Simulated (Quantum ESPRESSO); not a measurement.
Relaxation of cell and atoms, with input and output: GaN (part 1 of 2)

System: GaN (F-43m, 2 atoms in the cell).
Method: Kohn-Sham DFT of a periodic cell, PBE, SSSP 1.3 efficiency PBE, no spin polarisation (Quantum ESPRESSO 7.5).

The structure derives from a Materials Project entry.

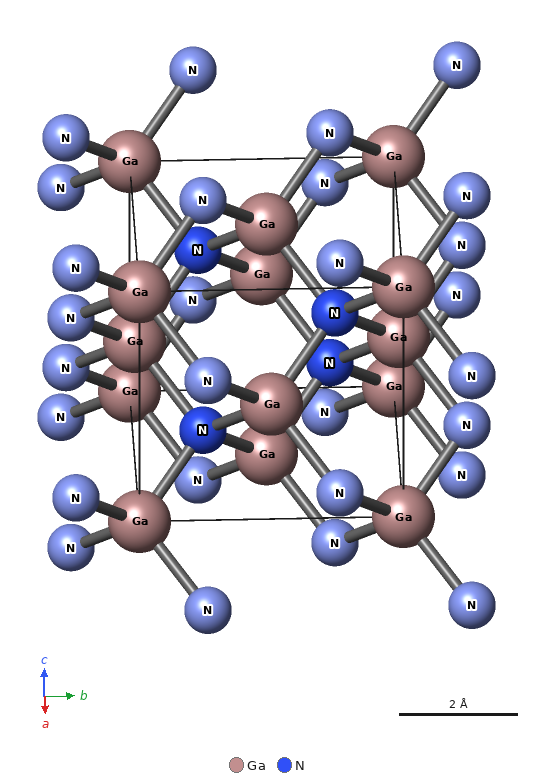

The input geometry (ball-and-stick view of the cell 4 times as large as that of the calculation, set on its symmetry axes, seen at an oblique angle; neighbours outside the cell are drawn fainter). An atom can appear more than once, as a periodic image.

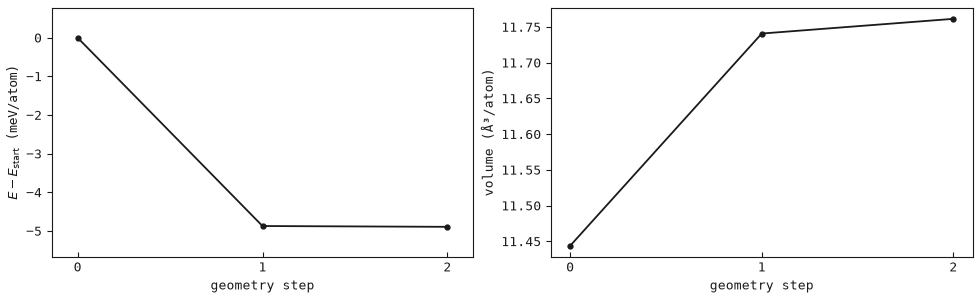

Progress of the relaxation, step by step (steps are counted from 0).

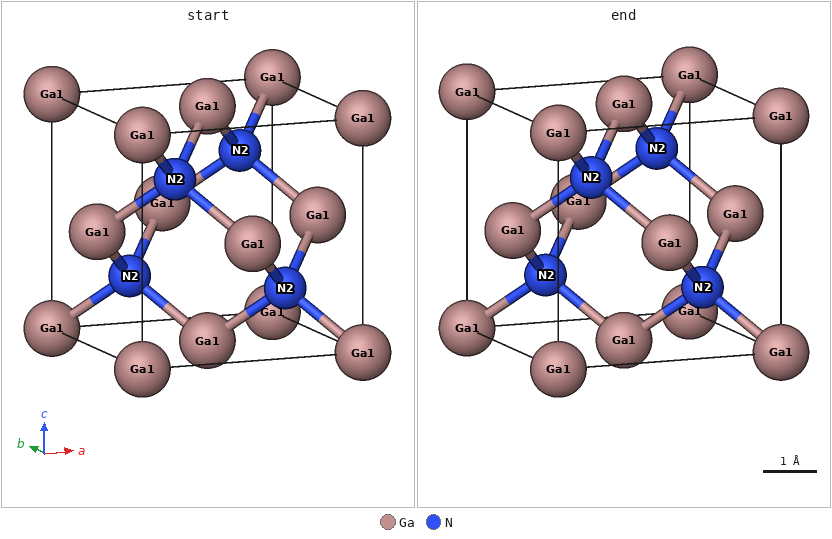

Before (left) and after (right) the relaxation, at one scale (ball-and-stick view of the cell 4 times as large as that of the calculation, set on its symmetry axes, seen slightly off an axis). Over 2 geometry steps the energy falls by 4.9 meV per atom. All forces vanish by symmetry, so only the cell relaxes. No atom moves by more than 0.005 Å relative to the cell. The volume changes by +2.8 %, with a = b = c 4.507 → 4.548 Å (+0.9 %). Among the contacts that change: Ga1–N2 1.952 → 1.969 Å. The space group stays F-43m (No. 216). (Atoms are counted from 1 in the order of the input.)

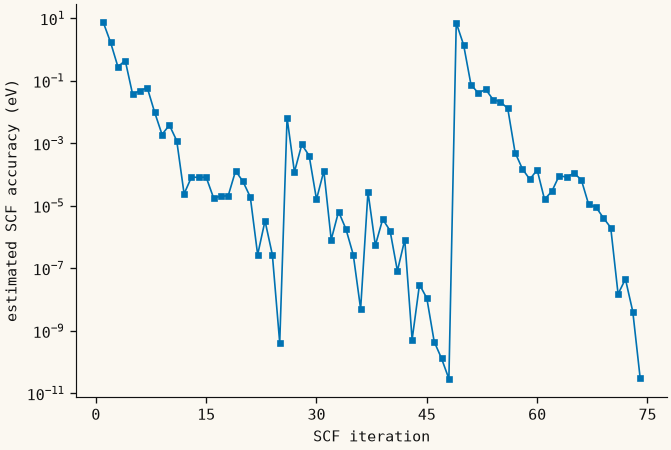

Convergence of the self-consistent field: estimated SCF accuracy against the iteration. The field takes 74 iterations in all.

The input that produced these results follows, with the program's output.

The input
```
&CONTROL
  calculation = 'vc-relax'
  prefix = 'pwscf'
  outdir = './tmp'
  pseudo_dir = './pseudo'
  tprnfor = .true.
  tstress = .true.
  disk_io = 'low'
  nstep = 40
  forc_conv_thr = 0.0004
  etot_conv_thr = 1d-05
/
&SYSTEM
  ibrav = 0
  nat = 2
  ntyp = 2
  ecutwfc = 80
  ecutrho = 644
  nbnd = 15
  occupations = 'smearing'
  smearing = 'fd'
  degauss = 0.00367493
/
&ELECTRONS
  conv_thr = 4d-10
  electron_maxstep = 120
  mixing_beta = 0.5
/
&IONS
  ion_dynamics = 'bfgs'
/
&CELL
  cell_dynamics = 'bfgs'
  press = 0
  press_conv_thr = 0.3
/
ATOMIC_SPECIES
Ga    69.7230 Ga.pbe-dn-kjpaw_psl.1.0.0.UPF
N     14.0070 N.pbe-n-radius_5.UPF
CELL_PARAMETERS bohr
   0.0000000000    4.2584989699    4.2584989699
   4.2584989699    0.0000000000    4.2584989699
   4.2584989699    4.2584989699    0.0000000000
ATOMIC_POSITIONS bohr
Ga     0.0000000000    0.0000000000    0.0000000000
N      2.1292494849    2.1292494849    2.1292494849
K_POINTS automatic
10 10 10 0 0 0
```

Launched with:
```bash
OMP_NUM_THREADS=1 pw.x -in pw.in > pw.out
```

What the program printed
```
This program is part of the open-source Quantum ESPRESSO suite
     for quantum simulation of materials; please cite
         "P. Giannozzi et al., J. Phys.:Condens. Matter 21 395502 (2009);
         "P. Giannozzi et al., J. Phys.:Condens. Matter 29 465901 (2017);
         "P. Giannozzi et al., J. Chem. Phys. 152 154105 (2020);
          URL
     in publications or presentations arising from this work. More details at

     file Ga.pbe-dn-kjpaw_psl.1.0.0.UPF: wavefunction(s)  4S renormalized
     Message from routine setup:
     using ibrav=0 with symmetry is DISCOURAGED, use correct ibrav instead

     G-vector sticks info
     --------------------
     sticks:   dense  smooth     PW     G-vecs:    dense   smooth      PW
     Sum        1615     805    253                42615    15009    2637

     Using Slab Decomposition

     bravais-lattice index     =            0
     lattice parameter (alat)  =       6.0224  a.u.
     unit-cell volume          =     154.4542 (a.u.)^3
     number of atoms/cell      =            2
     number of atomic types    =            2
     number of electrons       =        18.00
     number of Kohn-Sham states=           15
     kinetic-energy cutoff     =      80.0000  Ry
     charge density cutoff     =     644.0000  Ry
     scf convergence threshold =      4.0E-10
     mixing beta               =       0.5000
     number of iterations used =            8  plain     mixing
     energy convergence thresh.=      1.0E-05
     force convergence thresh. =      4.0E-04
     press convergence thresh. =      3.0E-01
     Exchange-correlation= PBE
                           (   1   4   3   4   0   0   0)
     nstep                     =           40

     celldm(1)=   6.022427  celldm(2)=   0.000000  celldm(3)=   0.000000
     celldm(4)=   0.000000  celldm(5)=   0.000000  celldm(6)=   0.000000

     crystal axes: (cart. coord. in units of alat)
               a(1) = (   0.000000   0.707107   0.707107 )
               a(2) = (   0.707107   0.000000   0.707107 )
               a(3) = (   0.707107   0.707107   0.000000 )

     reciprocal axes: (cart. coord. in units 2 pi/alat)
               b(1) = ( -0.707107  0.707107  0.707107 )
               b(2) = (  0.707107 -0.707107  0.707107 )
               b(3) = (  0.707107  0.707107 -0.707107 )

     PseudoPot. # 1 for Ga read from file:
     Ga.pbe-dn-kjpaw_psl.1.0.0.UPF
     Pseudo is Projector augmented-wave + core cor, Zval = 13.0
     Generated using "atomic" code by A. Dal Corso  v.5.1
     Shape of augmentation charge: PSQ
     Using radial grid of 1205 points,  6 beta functions with:
                l(1) =   0
                l(2) =   0
                l(3) =   1
                l(4) =   1
                l(5) =   2
                l(6) =   2
     Q(r) pseudized with 0 coefficients

     PseudoPot. # 2 for N  read from file:
     N.pbe-n-radius_5.UPF
     Pseudo is Ultrasoft + core correction, Zval =  5.0
     Generated using "atomic" code by A. Dal Corso  v.5.1
     Using radial grid of 1085 points,  4 beta functions with:
                l(1) =   0
                l(2) =   0
                l(3) =   1
                l(4) =   1
     Q(r) pseudized with 0 coefficients

     atomic species   valence    mass     pseudopotential
     Ga               13.00    69.72300     Ga( 1.00)
     N                 5.00    14.00700     N ( 1.00)

     24 Sym. Ops. (no inversion) found

   Cartesian axes

     site n.     atom                  positions (alat units)
         1        Ga     tau(   1) = (   0.0000000   0.0000000   0.0000000  )
         2        N      tau(   2) = (   0.3535534   0.3535534   0.3535534  )

     number of k points=    47  Fermi-Dirac smearing, width (Ry)=  0.0037
                       cart. coord. in units 2pi/alat
        k(    1) = (   0.0000000   0.0000000   0.0000000), wk =   0.0020000
        k(    2) = (   0.0707107   0.0707107  -0.0707107), wk =   0.0160000
        k(    3) = (   0.1414214   0.1414214  -0.1414214), wk =   0.0160000
        k(    4) = (   0.2121320   0.2121320  -0.2121320), wk =   0.0160000
        k(    5) = (   0.2828427   0.2828427  -0.2828427), wk =   0.0160000
        k(    6) = (  -0.3535534  -0.3535534   0.3535534), wk =   0.0080000
        k(    7) = (   0.1414214  -0.0000000   0.0000000), wk =   0.0120000
        k(    8) = (   0.2121320   0.0707107  -0.0707107), wk =   0.0480000
        k(    9) = (   0.2828427   0.1414214  -0.1414214), wk =   0.0480000
        k(   10) = (   0.3535534   0.2121320  -0.2121320), wk =   0.0480000
        k(   11) = (  -0.2828427  -0.4242641   0.4242641), wk =   0.0480000
        k(   12) = (  -0.2121320  -0.3535534   0.3535534), wk =   0.0480000
        k(   13) = (  -0.1414214  -0.2828427   0.2828427), wk =   0.0480000
        k(   14) = (  -0.0707107  -0.2121320   0.2121320), wk =   0.0480000
        k(   15) = (   0.0000000  -0.1414214   0.1414214), wk =   0.0240000
        k(   16) = (   0.2828427  -0.0000000   0.0000000), wk =   0.0120000
        k(   17) = (   0.3535534   0.0707107  -0.0707107), wk =   0.0480000
        k(   18) = (   0.4242641   0.1414214  -0.1414214), wk =   0.0480000
        k(   19) = (  -0.2121320  -0.4949747   0.4949747), wk =   0.0480000
        k(   20) = (  -0.1414214  -0.4242641   0.4242641), wk =   0.0480000
        k(   21) = (  -0.0707107  -0.3535534   0.3535534), wk =   0.0480000
        k(   22) = (   0.0000000  -0.2828427   0.2828427), wk =   0.0240000
        k(   23) = (   0.4242641   0.0000000  -0.0000000), wk =   0.0120000
        k(   24) = (   0.4949747   0.0707107  -0.0707107), wk =   0.0480000
        k(   25) = (  -0.1414214  -0.5656854   0.5656854), wk =   0.0480000
        k(   26) = (  -0.0707107  -0.4949747   0.4949747), wk =   0.0480000
        k(   27) = (  -0.0000000  -0.4242641   0.4242641), wk =   0.0240000
        k(   28) = (   0.5656854  -0.0000000   0.0000000), wk =   0.0120000
        k(   29) = (  -0.0707107  -0.6363961   0.6363961), wk =   0.0480000
        k(   30) = (   0.0000000  -0.5656854   0.5656854), wk =   0.0240000
        k(   31) = (  -0.7071068   0.0000000   0.0000000), wk =   0.0060000
        k(   32) = (   0.2828427   0.1414214   0.0000000), wk =   0.0480000
        k(   33) = (   0.3535534   0.2121320  -0.0707107), wk =   0.0960000
        k(   34) = (  -0.2828427  -0.4242641   0.5656854), wk =   0.0960000
        k(   35) = (  -0.2121320  -0.3535534   0.4949747), wk =   0.0480000
        k(   36) = (   0.4242641   0.1414214  -0.0000000), wk =   0.0480000
        k(   37) = (  -0.2121320  -0.4949747   0.6363961), wk =   0.0960000
        k(   38) = (  -0.1414214  -0.4242641   0.5656854), wk =   0.0960000
        k(   39) = (  -0.0707107  -0.3535534   0.4949747), wk =   0.0960000
        k(   40) = (   0.0000000  -0.2828427   0.4242641), wk =   0.0480000
        k(   41) = (  -0.1414214  -0.5656854   0.7071068), wk =   0.0480000
        k(   42) = (  -0.0707107  -0.4949747   0.6363961), wk =   0.0960000
        k(   43) = (  -0.0000000  -0.4242641   0.5656854), wk =   0.0480000
        k(   44) = (  -0.7071068   0.1414214   0.0000000), wk =   0.0240000
        k(   45) = (  -0.1414214  -0.4242641   0.7071068), wk =   0.0480000
        k(   46) = (  -0.0707107  -0.3535534   0.6363961), wk =   0.0480000
        k(   47) = (  -0.7071068   0.2828427   0.0000000), wk =   0.0240000

     Dense  grid:    42615 G-vectors     FFT dimensions: (  50,  50,  50)

     Smooth grid:    15009 G-vectors     FFT dimensions: (  36,  36,  36)

     Initial potential from superposition of free atoms

     starting charge      17.9970, renormalised to      18.0000
     Starting wfcs are   13 randomized atomic wfcs +    2 random wfcs

     Self-consistent Calculation

     iteration #  1     ecut=    80.00 Ry     beta= 0.50
     Davidson diagonalization with overlap
     ethr =  1.00E-02,  avg # of iterations =  7.5

     total energy              =    -297.89575341 Ry
     estimated scf accuracy    <       0.54874578 Ry

     iteration #  2     ecut=    80.00 Ry     beta= 0.50
     Davidson diagonalization with overlap
     ethr =  3.05E-03,  avg # of iterations =  3.5

     total energy              =    -298.09986154 Ry
     estimated scf accuracy    <       0.12276478 Ry

     iteration #  3     ecut=    80.00 Ry     beta= 0.50
     Davidson diagonalization with overlap
     ethr =  6.82E-04,  avg # of iterations =  5.9

     total energy              =    -298.17500078 Ry
     estimated scf accuracy    <       0.02072332 Ry

     iteration #  4     ecut=    80.00 Ry     beta= 0.50
     Davidson diagonalization with overlap
     ethr =  1.15E-04,  avg # of iterations =  5.1

     total energy              =    -298.18231362 Ry
     estimated scf accuracy    <       0.03262059 Ry

     iteration #  5     ecut=    80.00 Ry     beta= 0.50
     Davidson diagonalization with overlap
     ethr =  1.15E-04,  avg # of iterations =  1.4

     total energy              =    -298.18302987 Ry
     estimated scf accuracy    <       0.00268973 Ry

     iteration #  6     ecut=    80.00 Ry     beta= 0.50
     Davidson diagonalization with overlap
     c_bands:  1 eigenvalues not converged
     c_bands:  1 eigenvalues not converged
     c_bands:  1 eigenvalues not converged
     ethr =  1.49E-05,  avg # of iterations =  7.2

     total energy              =    -298.18408616 Ry
     estimated scf accuracy    <       0.00354305 Ry

     iteration #  7     ecut=    80.00 Ry     beta= 0.50
     Davidson diagonalization with overlap
     ethr =  1.49E-05,  avg # of iterations =  1.1

     total energy              =    -298.18406390 Ry
     estimated scf accuracy    <       0.00436567 Ry

     iteration #  8     ecut=    80.00 Ry     beta= 0.50
     Davidson diagonalization with overlap
     ethr =  1.49E-05,  avg # of iterations =  1.0

     total energy              =    -298.18408669 Ry
     estimated scf accuracy    <       0.00071660 Ry

     iteration #  9     ecut=    80.00 Ry     beta= 0.50
     Davidson diagonalization with overlap
     ethr =  3.98E-06,  avg # of iterations =  2.5

     total energy              =    -298.18411901 Ry
     estimated scf accuracy    <       0.00013629 Ry

     iteration # 10     ecut=    80.00 Ry     beta= 0.50
     Davidson diagonalization with overlap
     c_bands:  1 eigenvalues not converged
     c_bands:  1 eigenvalues not converged
     ethr =  7.57E-07,  avg # of iterations =  4.9

     total energy              =    -298.18414236 Ry
     estimated scf accuracy    <       0.00027859 Ry

[... 54 further cycles ...]
     iteration # 17     ecut=    80.00 Ry     beta= 0.50
     Davidson diagonalization with overlap
     ethr =  6.64E-09,  avg # of iterations =  1.1

     total energy              =    -298.18488774 Ry
     estimated scf accuracy    <       0.00000822 Ry

     iteration # 18     ecut=    80.00 Ry     beta= 0.50
     Davidson diagonalization with overlap
     ethr =  6.64E-09,  avg # of iterations =  1.0
```

Time and hardware: the PBE cell relaxation behind this (2 atoms in its input) took 2.7 min of wall time on one thread of Intel Xeon Platinum 8581C (Emerald Rapids). The host was shared with other jobs.
